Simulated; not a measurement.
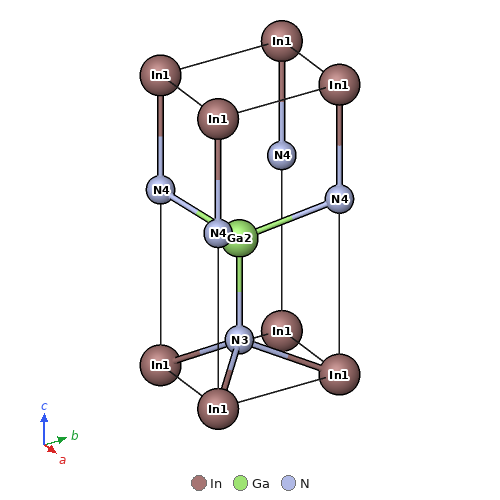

The system is InGaN2 (P3m1, No. 156; 4 atoms in the cell); the picture shows the reference structure. 
- The energy is mapped over the lattice constants a and c of the conventional cell.
- Coordinates scanned: (1) lattice constant a (and b); (2) lattice constant c.
- Nothing is relaxed (fractional coordinates fixed).
- Grid: 7 × 7 points.
- Points are written as (first, second).
- All energies are given in meV/atom relative to the lowest grid point.
- The band gap closes in part of the range.
- Method: DFT PBEsol, scalar-relativistic, plane waves, PAW. Settings: cutoff 520 eV, k-mesh 12×12×6 in the order of the run's cell vectors, gaussian smearing 0.03 eV, no spin polarisation.

Its coordinates:

```xyz
4
Lattice="3.3538 0.0000 0.0000 -1.6769 2.9045 0.0000 0.0000 0.0000 5.5006" Properties=species:S:1:pos:R:3 pbc="T T T"
In    0.0000    0.0000    5.4846
Ga    1.6769    0.9682    2.7277
N     1.6769    0.9682    0.8033
N     0.0000    0.0000    3.3144
```

Range: lattice constant a (and b) from 3.253 to 3.454 Å; lattice constant c from 5.061 to 5.941 Å.

Q: Predict the map.

A: The lowest grid point is at (3.354 Å, 5.501 Å). It is the only kind of minimum in the scanned range. The highest grid point, (3.253 Å, 5.061 Å), lies 194 meV/atom above the lowest. Round the minimum the valley is somewhat tilted: raising lattice constant a (and b) shifts the best value of lattice constant c downwards (coupling k₁₂/√(k₁₁k₂₂) about 0.2).

```
lattice constant c ↓, lattice constant a (and b) →  3.253  3.287  3.320  3.354  3.387  3.421  3.454
                                             5.941     89     78     75     79     88    104    124
                                             5.794     55     42     36     38     46     59     78
                                             5.647     35     19     11     10     16     28     45
                                             5.501     33     14      3      0      3     13     27
                                             5.354     55     32     18     12     13     19     32
                                             5.207    106     80     62     52     50     54     63
                                             5.061    194    164    142    129    123    123    130
```

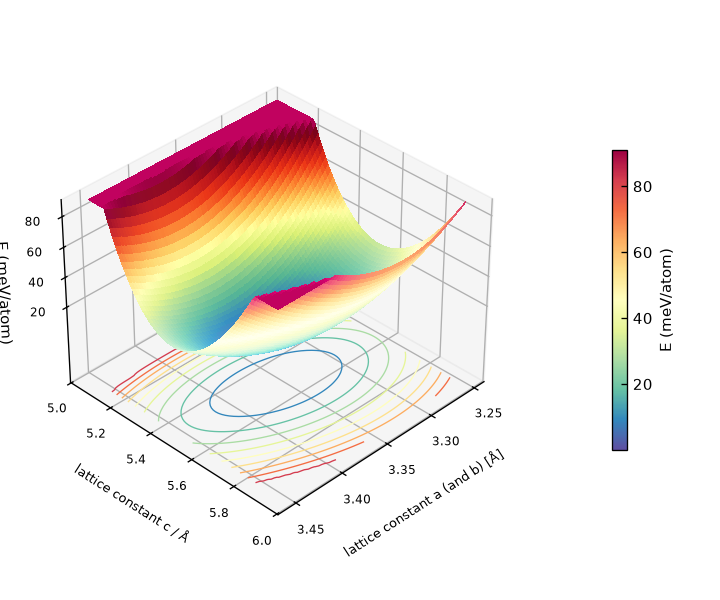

The picture shows a relief with its contours projected below, the highest walls cut off. Between grid points the surface is interpolated.

The whole map (49 points run) took 15 min on 1 thread of Intel(R) Xeon(R) Platinum 8175M CPU @ 2.50GHz (Skylake/Cascade Lake) (shared host).

PAW datasets: the set soft_1.
